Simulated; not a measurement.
# KNiF3 (Pm-3m): phonons with PBE

Aim: the phonons of KNiF3 with PBE.

Everything below comes from runs of the program. Logs are shortened: lines on timing, memory, paths and dates and some standing lists are left out, and cuts for length are marked.

**What was measured.**

A printed reference work, monograph reports, for a bulk crystal of KNiF3: high-frequency dielectric constant 2.3.

How close the calculation comes is told below.

## Step 1: The crystal as given

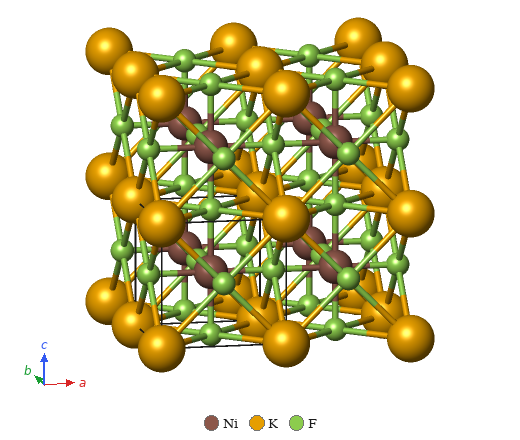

The structure, seen slightly off an axis (nickel brown, potassium amber, fluorine green).

## Step 2: Phonons, PBE, collinear spin, ferromagnetic start

input.yaml

```yaml
crystal:
  lattice:
    - [4.0, 0.0, 0.0]
    - [0.0, 4.0, 0.0]
    - [0.0, 0.0, 4.0]
  atoms:
    - { symbol: Ni, position: [0.5, 0.5, 0.5], spin: 1.0 }
    - { symbol: K, position: [0.0, 0.0, 0.0] }
    - { symbol: F, position: [0.5, 0.0, 0.5] }
    - { symbol: F, position: [0.0, 0.5, 0.5] }
    - { symbol: F, position: [0.5, 0.5, 0.0] }
hamiltonian:
  xc: pbe
  pseudopotentials: { kind: paw }
magnetization:
  spin_polarized: true
kpoints:
  mp_grid: { grid: [6, 6, 6] }
scf:
  occupations: { method: gaussian, width: 0.01 }
phonons:
  method: dfpt
  dielectric: true
  rigid_motions: translations
```

Potentials or basis: built-in PAW.

Run with:

```bash
> dft run input.yaml --threads 2 --pin off --max-ram 5632MiB --backend cpu --events-out ev --progress --plain --runs-dir out
```

Standard output:

```text
Warning: RAYON_NUM_THREADS=2 ignored (pool sized by the plan → 2); use --threads N
Engine: dft, x86_64-unknown-linux-gnu
Pseudopotentials: kind: paw
Pseudopotential: Ni, paw, valence charge 18, recommended cutoff 420 eV (normal), Ni.paw
Pseudopotential: K, paw, valence charge 9, recommended cutoff 420 eV (normal), K.paw
Pseudopotential: F, paw, valence charge 7, recommended cutoff 420 eV (normal), F.paw
Functional definition: PBE
  parameter kappa = 0.804
  parameter beta = 0.06672455060314922
  exchange = pbe_x(kappa = kappa, mu = beta*pi^2/3)
  correlation = pbe_c(beta = beta)
Crystal: 5 atoms, lattice volume = 64.000 Å³
Basis set: ecut = 420 eV, 1237 PW (Γ), exchange–correlation on 54×54×54 points (8 copies of the dense FFT grid, shifted against one another)
Bands: 30, of which v1, the nominal top of the filled ones, is band 24 counted from 1 (23 counted from 0)
Symmetry: 48 space group operations
Space group: Pm-3m (ITA 221), of the structure as read, at distance tolerance 4.0e-5 Å
Magnetic group: BNS 221.92 (UNI 1594), of the structure as read, at distance tolerance 4.0e-5 Å
k-points: 20 of 216
Non-local potential: Ni, projectors of the file, l = 0: 3, l = 1: 2, l = 2: 3, l = 3: 1
Non-local potential: K, projectors of the file, l = 0: 3, l = 1: 2, l = 2: 2
Non-local potential: F, projectors of the file, l = 0: 2, l = 1: 2, l = 2: 1
PAW form: soft (Blöchl's): semilocal exchange-correlation on the pseudo side does not see the compensation charge
PAW one-centre angular grid: Ni, 590 points (default); XC on 64 Gauss nodes
PAW one-centre angular grid: K, 110 points (default); XC on 64 Gauss nodes
PAW one-centre angular grid: F, 110 points (default); XC on 64 Gauss nodes
Initial density: superposition of atomic densities (chi_scale 0.1, normalization cell, long waves kept (reshape's long-wave potential 0.00 eV rms))
Starting moments: Σ|m| = 1 μB on 1 of 5 sites
Initial wavefunctions: pseudopotential atomic-orbital guess
Functional: x = pbe(κ = 0.804, μ = 0.2195149727645171), c = pbe(β = 0.06672455060314922)
SCF 1 converged in 13 iterations: F = -9805.054503 eV  dr2 = 1.58e-8
a single point of the input's cell can leave the moments in the input for a lower state (scf.lower_state_search): this run first made a single point of its cell. This run's own SCFs start from the density of the state that the single point found, with the moments in the input. The single point stayed on the moments in the input.
k-points: 80 of 216 (irreducible under 2 space group operations, time reversal used)
Initial density: read from a saved state, or passed on in memory by an earlier SCF of this step, an earlier step, the calling program or the single point that the run made first
Stability of the state it starts from, as read at its close in the collinear treatment: not read negative (Ritz values of 1 − χ₀K, real part plus size of imaginary part, from 0.90 to 0.99, by its mixing steps under the symmetry group of the SCF that read it); its run was given moments
Starting moments: Σ|m| = 1 μB on 1 of 5 sites; this step starts from the density that it was given
iter 1 solved again at ethr=2.59e-7 eV; its pass at ethr=3.10e-3 eV (dr2=1.24e-4 eV) is discarded
SCF iter   1: F=—  HF=-9805.054505 eV  |F-HF|=—  |Δ(HF+E_count)|=         —  Δρ=4.83e-6 (↑4.83e-6 ↓4.25e-6)  dr2=2.36e-8  dr2_m=3.75e-9  M=2.000 μB ∫|m|=2.033 μB  β_m=0.65  ethr=2.59e-7  ⟨swp⟩=3.0  Hψ=32806  notcnv=0
eigensolver tolerance schedule: the retry pair's looser diagonalisation over-reported the residual by 5256.69 of it (diagonalisation noise at 0.78 of the residual, at the tolerance the schedule requests for it); recorded, not acted on — ethr = c·dr2/N_el stays at c = 1.0e-1
preconditioner: auto → Resta (q_TF=auto, 2.601 Å⁻¹)  ε∞=4.2  [insulator: Δε(μ)=0.692 eV  Ē_g=16.314 eV  σ=0.010 eV  W_gap=1.00  n_scr=18 (ndim 8)  ℏωp=29.4 eV  f_vac=0.055  D(μ)=0.00/eV (n_scr^D=0)  ε∞_Penn≈4.2]
spin=Collinear: Resta preconditioning applied to the charge; magnetization (m = ρ↑ − ρ↓) channel mixes plain (no charge-response kernel on spin).
SCF iter   2: F=—  HF=-9805.054503 eV  |F-HF|=—  |Δ(HF+E_count)|=   1.26e-6  Δρ=2.36e-6 (↑2.32e-6 ↓2.36e-6)  dr2=4.77e-9  dr2_m=9.45e-10  M=2.000 μB ∫|m|=2.033 μB  β_m=0.46  ethr=4.92e-11  ⟨swp⟩=2.9  Hψ=9134  notcnv=0
SCF iter   3: F=—  HF=-9805.054503 eV  |F-HF|=—  |Δ(HF+E_count)|=   2.38e-9  Δρ=1.46e-6 (↑1.46e-6 ↓7.08e-7)  dr2=7.90e-10  dr2_m=4.64e-10  M=2.000 μB ∫|m|=2.033 μB  β_m=0.59  ethr=9.93e-12  ⟨swp⟩=2.0  Hψ=8480  notcnv=0
SCF iter   4: F=—  HF=-9805.054503 eV  |F-HF|=—  |Δ(HF+E_count)|=   3.06e-9  Δρ=8.31e-7 (↑2.82e-7 ↓8.31e-7)  dr2=3.63e-10  dr2_m=9.09e-11  M=2.000 μB ∫|m|=2.033 μB  β_m=0.59  ethr=1.65e-12  ⟨swp⟩=2.0  Hψ=7305  notcnv=0
SCF iter   5: F=—  HF=-9805.054503 eV  |F-HF|=—  |Δ(HF+E_count)|=  6.31e-10  Δρ=3.79e-7 (↑1.39e-7 ↓3.79e-7)  dr2=9.65e-11  dr2_m=2.68e-11  M=2.000 μB ∫|m|=2.033 μB  β_m=0.79  ethr=1.00e-12  ⟨swp⟩=2.0  Hψ=8480  notcnv=0
SCF iter   6: F=-9805.054503 eV  HF=-9805.054503 eV  |F-HF|=1.82e-12  |Δ(HF+E_count)|=  2.58e-10  Δρ=6.03e-8 (↑6.03e-8 ↓5.28e-8)  dr2=5.13e-12  dr2_m=1.63e-13  M=2.000 μB ∫|m|=2.033 μB  ethr=1.00e-12  ⟨swp⟩=4.0  Hψ=21419  notcnv=0
SCF 2 converged in 6 iterations: F = -9805.054503 eV  dr2 = 5.13e-12
DFPT response loops at Γ: preconditioner auto → Resta (q_TF=auto, 2.601 Å⁻¹)  ε∞=8.4 (no band partly filled); β = 1.00, the filter's whole step (`scf.mixing.beta` (0.30) is not read by the response loops at its default; to damp them type it under 1.00, their step now; it binds the ground state too); Broyden in place of MSR1
── the response to a field inside a basis, on 6×6×6 k-points: an SCF that follows is theirs, and a resumed run solves both again ──
Bands: 26, of which v1, the nominal top of the filled ones, is band 24 counted from 1 (23 counted from 0)
k-points: 10 of 216
Initial density: handed on by an earlier stage of this run
Initial wavefunctions: pseudopotential atomic-orbital guess (no wavefunctions were taken with the density)
Eigensolver: Dense (20 Hₖ)
SCF iter   1: F=—  HF=-9805.033143 eV  |F-HF|=—  |Δ(HF+E_count)|=         —  Δρ=2.80e-4 (↑2.80e-4 ↓2.74e-4)  dr2=4.54e-5  dr2_m=1.54e-6  M=2.000 μB ∫|m|=2.033 μB  β_m=0.30  ethr=1.00e-1
preconditioner: auto → Resta (q_TF=auto, 2.601 Å⁻¹)  ε∞=6.2  [insulator: Δε(μ)=0.975 eV  Ē_g=12.920 eV  σ=0.010 eV  W_gap=1.00  n_scr=18 (ndim 8)  ℏωp=29.4 eV  f_vac=0.055  D(μ)=0.00/eV (n_scr^D=0)  ε∞_Penn≈6.2]
spin=Collinear: Resta preconditioning applied to the charge; magnetization (m = ρ↑ − ρ↓) channel mixes plain (no charge-response kernel on spin).
SCF iter   2: F=—  HF=-9805.033131 eV  |F-HF|=—  |Δ(HF+E_count)|=   1.21e-5  Δρ=2.20e-4 (↑2.15e-4 ↓2.20e-4)  dr2=4.78e-5  dr2_m=8.34e-7  M=2.000 μB ∫|m|=2.033 μB  β_m=0.52  ethr=9.45e-8
SCF iter   3: F=—  HF=-9805.033133 eV  |F-HF|=—  |Δ(HF+E_count)|=   1.65e-6  Δρ=8.63e-5 (↑6.20e-5 ↓8.63e-5)  dr2=2.67e-6  dr2_m=3.92e-7  M=2.000 μB ∫|m|=2.033 μB  β_m=0.52  ethr=9.45e-8
SCF iter   4: F=—  HF=-9805.033128 eV  |F-HF|=—  |Δ(HF+E_count)|=   4.74e-6  Δρ=2.30e-5 (↑1.40e-5 ↓2.30e-5)  dr2=9.77e-8  dr2_m=1.05e-7  M=2.000 μB ∫|m|=2.033 μB  β_m=0.62  ethr=5.56e-9
iter 5 did not close the SCF: its close was put off for a magnetic moment that had not settled (scf_convergence_deferred on its scf_iter line)
SCF iter   5: F=-9805.033128 eV  HF=-9805.033128 eV  |F-HF|=5.59e-8  |Δ(HF+E_count)|=   4.69e-7  Δρ=1.53e-5 (↑6.30e-6 ↓1.53e-5)  dr2=7.53e-8  dr2_m=3.25e-8  M=2.000 μB ∫|m|=2.033 μB  β_m=0.81  ethr=2.04e-10
SCF iter   6: F=-9805.033128 eV  HF=-9805.033128 eV  |F-HF|=2.68e-9  |Δ(HF+E_count)|=   8.85e-8  Δρ=1.83e-6 (↑1.83e-6 ↓1.59e-6)  dr2=3.59e-9  dr2_m=1.01e-10  M=2.000 μB ∫|m|=2.033 μB  ethr=1.57e-10
SCF 1 converged in 6 iterations: F = -9805.033128 eV  dr2 = 3.59e-9
DFPT response loops at Γ: preconditioner auto → Resta (q_TF=auto, 2.601 Å⁻¹)  ε∞=7.7 (no band partly filled); β = 1.00, the filter's whole step (`scf.mixing.beta` (0.30) is not read by the response loops at its default; to damp them type it under 1.00, their step now; it binds the ground state too); Broyden in place of MSR1
SCF converged after 6 iterations
Magnetization: 2.0000 μB (25.0000 up, 23.0000 down)
Absolute magnetization: 2.0316 μB (∫|ρ↑−ρ↓|, with the PAW one-centre terms)
Spin contamination: 0.0015 ħ² per cell (⟨S²⟩ above its minimum at these occupations)
Per-site moments (μB) at R_I (Å): [(1.6828974629117237, 0.8250000000000001), (-0.0008081737286075081, 1.1667261889578036), (0.08138508092791163, 0.8250000000000001), (0.08138508092791084, 0.8250000000000001), (0.08138508092791162, 0.8250000000000001)]
Free energy (F): -9805.054503 eV
Harris-Foulkes:  -9805.054503 eV  (|F-HF|=1.82e-12)
Internal energy: -9805.054503 eV  (E = F + TS)
E sigma→0 (E₀):  -9805.054503 eV
Fermi energy:    6.969918 eV
--- Per-component energies (eV) ---
  E_band       = -623.608106
  E_kinetic    = 1150.093345
  E_local      = -7157.878085  (includes V_loc(G=0)·N_el)
  E_nonlocal   = 878.165887
  E_hartree    = 2920.832639
  E_xc         = -457.284617
  E_vxc        = -578.235056  (∫ρ·V_xc dr)
  E_paw        = -3017.101397  (= ΣΔE_a)
  E_vpaw       = -757.426261  (= ΣTr[D̂ρ^β])
  E_aug_tail   = 0.006802  (compensation charges beyond the density's cutoff)
  E_ewald      = -4121.889077
  E_smearing   = -0.000000  (= −TS)
  E_closure    = -0.000000  (closes the sum)
  Σ components = -9805.054503   (vs F -9805.054503, Δ=0.00e0)
--- Band table (eV; the first three rows and the last of 160) ---
  k-point 0 ↑: bands = ["-97.6892", "-58.0708", "-58.0708", "-58.0708", "-21.7017", "-16.5285", "-15.9114", "-15.9114", "-5.1918", "-5.1918", "-5.1918", "1.0469", "1.0469", "1.0469", "3.0894", "3.0894", "3.0894", "3.2921", "3.2921", "3.2921", "4.0266", "4.0266", "4.6096", "4.6096", "4.6096", "10.3293", "14.0687", "14.0687", "16.1116", "16.5005"]
  k-point 1 ↑: bands = ["-97.6892", "-58.0709", "-58.0708", "-58.0708", "-21.6948", "-16.4965", "-15.9368", "-15.9095", "-5.1895", "-5.1786", "-5.1786", "0.7446", "1.0711", "1.0711", "2.8668", "2.9121", "2.9121", "3.0310", "3.2145", "3.2145", "4.0270", "4.5596", "4.6124", "4.8277", "4.8277", "10.8368", "14.2977", "14.3301", "16.2683", "16.5251"]
  k-point 2 ↑: bands = ["-97.6892", "-58.0711", "-58.0708", "-58.0708", "-21.6807", "-16.4243", "-15.9954", "-15.9057", "-5.1846", "-5.1519", "-5.1519", "0.2207", "1.1308", "1.1308", "2.4467", "2.5694", "2.5694", "2.9194", "3.1415", "3.1415", "4.0277", "4.6181", "5.1262", "5.1610", "5.1610", "12.1046", "14.5297", "14.7811", "16.5657", "16.5657"]
  k-point 79 ↓: bands = ["-95.4676", "-55.9042", "-55.9042", "-55.9042", "-21.6418", "-15.8785", "-15.8785", "-15.8785", "-5.3751", "-5.3751", "-5.3751", "-0.5640", "1.3989", "1.3989", "1.7446", "1.7446", "1.7446", "3.7733", "3.7733", "3.7733", "6.4709", "6.4709", "6.4709", "9.2479", "9.2479", "14.2080", "14.2080", "14.2080", "17.6486", "17.8775"]
--- Phonons (Γ-DFPT): 4 representative perturbations + reference, on 80 of 216 k-points (Σ response iterations 12) ---
  k mesh reduced under 2 symmetry operations, with k and −k counted as one. Each operation leaves every solved perturbation unchanged. A smaller set is not considered because the run solves the response to a homogeneous field
  ASR residual: 2.066e-3 → 0.000e0 eV/Å²; symmetrization residual: 3.660e-6 eV/Å²
  ASR residual per site (eV/Å²): 2.07e-3 1.57e-5 1.96e-3 1.96e-3 1.96e-3
  Γ frequencies (cm⁻¹): 0.00 0.00 0.00 141.36 141.36 141.36 148.83 148.83 148.83 184.53 184.53 184.53 437.46 437.46 437.46
  ε∞ (high-frequency dielectric tensor):
        2.633666     0.000000     0.000000
        0.000000     2.633666     0.000000
        0.000000     0.000000     2.633666
  ε⁰ (static dielectric tensor: ions relaxed, cell fixed):
        7.980902     0.000000     0.000000
        0.000000     7.980902     0.000000
        0.000000     0.000000     7.980902
  ε⁰ − ε∞ (ionic part):
        5.347236     0.000000     0.000000
        0.000000     5.347236     0.000000
        0.000000     0.000000     5.347236
  softest optical mode at Γ: 141.36 cm⁻¹; the repairs (sum rule, projections) moved no ω² at Γ by more than (5.37 cm⁻¹)²
  Born effective charges Z* (e; rows j = field, columns β = displacement):
    site 0:
         2.39673    0.00000   -0.00000
        -0.00000    2.39673    0.00000
        -0.00000    0.00000    2.39673
    site 1:
         1.21516   -0.00000   -0.00000
         0.00000    1.21516    0.00000
         0.00000    0.00000    1.21516
    site 2:
        -0.79931   -0.00000    0.00000
        -0.00000   -2.01326    0.00000
         0.00000    0.00000   -0.79931
    site 3:
        -2.01326   -0.00000   -0.00000
         0.00000   -0.79931    0.00000
        -0.00000    0.00000   -0.79931
    site 4:
        -0.79931    0.00000   -0.00000
         0.00000   -0.79931    0.00000
         0.00000    0.00000   -2.01326
  Z* charge neutrality: 1.972e-3 e pre-enforcement
  solved inside a basis spanned on kpoints, on 6×6×6 k-points, its susceptibility summed on 10×10×10: ε∞ is read to err by 5.4e-3, Z* by 1.9e-2 e (field_mesh: kpoints solves on kpoints); Z* is corrected for what the basis lacks
  optical modes at Γ without the LO–TO term, one row a degenerate level:
      ω (cm⁻¹)  modes    IR ((D/Å)²/amu)
        141.36      3             1.7299
        148.83      3             0.0000
        184.53      3            10.4914
        437.46      3            16.5876
  optical modes at Γ + LO–TO along q̂ = [1.0000, 0.0000, 0.0000]:
      ω (cm⁻¹)  modes    IR ((D/Å)²/amu)
        141.36      2             1.1533
        146.50      1             0.0219
        148.83      3             0.0000
        184.53      2             6.9943
        256.36      1             1.5186
        437.46      2            11.0584
        528.90      1             8.0625
  optical modes at Γ + LO–TO along q̂ = [0.0000, 1.0000, 0.0000]:
      ω (cm⁻¹)  modes    IR ((D/Å)²/amu)
        141.36      2             1.1533
        146.50      1             0.0219
        148.83      3             0.0000
        184.53      2             6.9943
        256.36      1             1.5186
        437.46      2            11.0584
        528.90      1             8.0625
  optical modes at Γ + LO–TO along q̂ = [0.0000, 0.0000, 1.0000]:
      ω (cm⁻¹)  modes    IR ((D/Å)²/amu)
        141.36      2             1.1533
        146.50      1             0.0219
        148.83      3             0.0000
        184.53      2             6.9943
        256.36      1             1.5186
        437.46      2            11.0584
        528.90      1             8.0625
```

Wall time 46 s (2 threads of AMD EPYC 9R45 (Zen 5), shared host); peak memory 1.3 GiB.

Results:

```yaml
Free_energy: -9805.0545 eV
Band_gap_on_the_k_mesh: 0.69 eV, indirect (least direct gap 1.02 eV)
Net_moment: 2.00 μB per cell
Absolute_moment: 2.03 μB per cell
Site_moments: Ni +1.68; K -0.00; F +0.08 μB
Electronic_dielectric_tensor_diagonal: 2.63
Born_charges_mean_of_the_diagonal: Ni +2.40; K +1.22; F -1.20 e
Highest_phonon_frequency_at_Γ_LO-TO_splitting_left_out: 437 cm⁻¹
Static_dielectric_tensor_diagonal: 7.98
```

Phonon frequencies in cm⁻¹ (negative: imaginary):
| q point | frequencies |
| --- | --- |
| (0.000, 0.000, 0.000) | 0 0 0 141 141 141 149 149 149 185 185 185 437 437 437 |

Electronic dielectric tensor:
```
2.63 0.00 0.00
0.00 2.63 0.00
0.00 0.00 2.63
```

Born effective charge tensors (e):
atom 1, Ni
```
2.40 0.00 0.00
0.00 2.40 0.00
0.00 0.00 2.40
```
atom 2, K
```
1.22 0.00 0.00
0.00 1.22 0.00
0.00 0.00 1.22
```
atom 3, F
```
-0.80  0.00  0.00
 0.00 -2.01  0.00
 0.00  0.00 -0.80
```
atom 4, F
```
-2.01  0.00  0.00
 0.00 -0.80  0.00
 0.00  0.00 -0.80
```
atom 5, F
```
-0.80  0.00  0.00
 0.00 -0.80  0.00
 0.00  0.00 -2.01
```

Static dielectric tensor, electrons and zone-centre modes:
```
7.98 0.00 0.00
0.00 7.98 0.00
0.00 0.00 7.98
```

Caveat: a cell with one magnetic atom can't hold antiferromagnetic order, which such compounds often take.

## Step 3: How close it comes

Step 2. Against the measured high-frequency dielectric constant of KNiF3, 2.3 (a printed reference work, monograph), the calculated 2.63 is off by +14.5 %.
